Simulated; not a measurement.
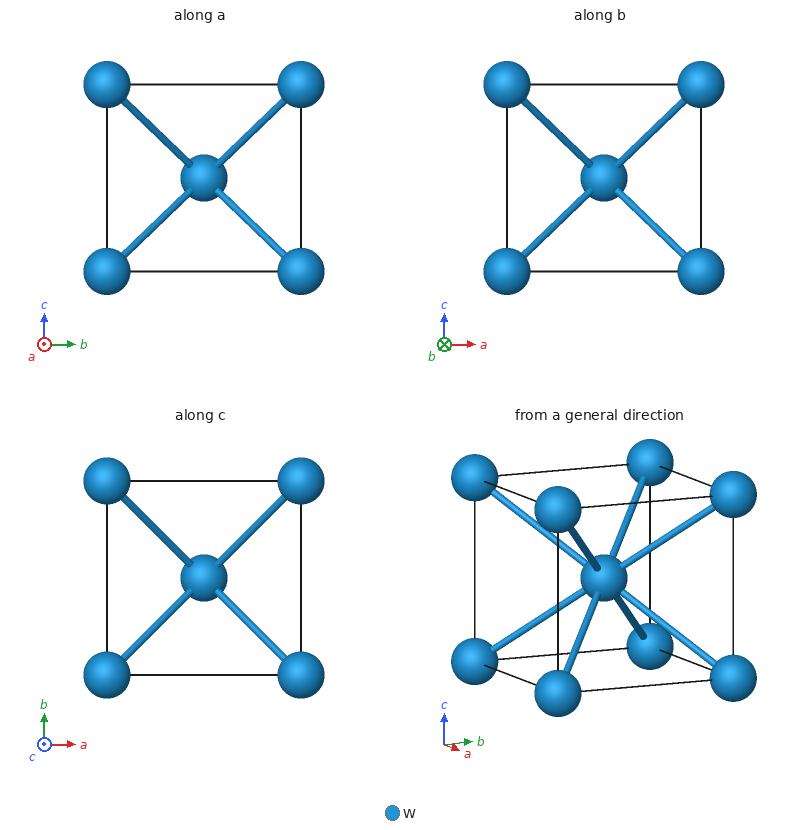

Crystal structure, ball-and-stick style, seen along the a axis, along the b axis, along the c axis and from a general direction. The conventional unit cell is outlined; an atom on or near a face, edge or corner is repeated at each equivalent position.

The lattice constants are a = 3.45 Å, b = 3.45 Å, c = 3.32 Å, α = 90.00°, β = 90.00°, γ = 90.00°.

Bonds shown: W–W up to 3.31 Å (cut-off distances).

Determine the atoms per cell.

2 (tungsten), counting shared atoms by their share.

What kind of lattice is this?

Body-centred tetragonal.

Identify the space group.

I4/mmm (No. 139), with W on 2a.

It goes back to a measured structure from the Crystallography Open Database. The cell was then strained or its atoms displaced on purpose. A calculation with the program used it as input.

At this level of theory the run's own cell isn't at rest (stretched, at -40 GPa), so its distances can differ from those at equilibrium, the more so the softer the solid.

Timing: the PBE single point behind this took 3.5 s of wall time on one thread of Intel Xeon 6975P-C (Granite Rapids), with a peak memory of 0.44 GiB. The host was shared, so the time is rough. The program was a development build.
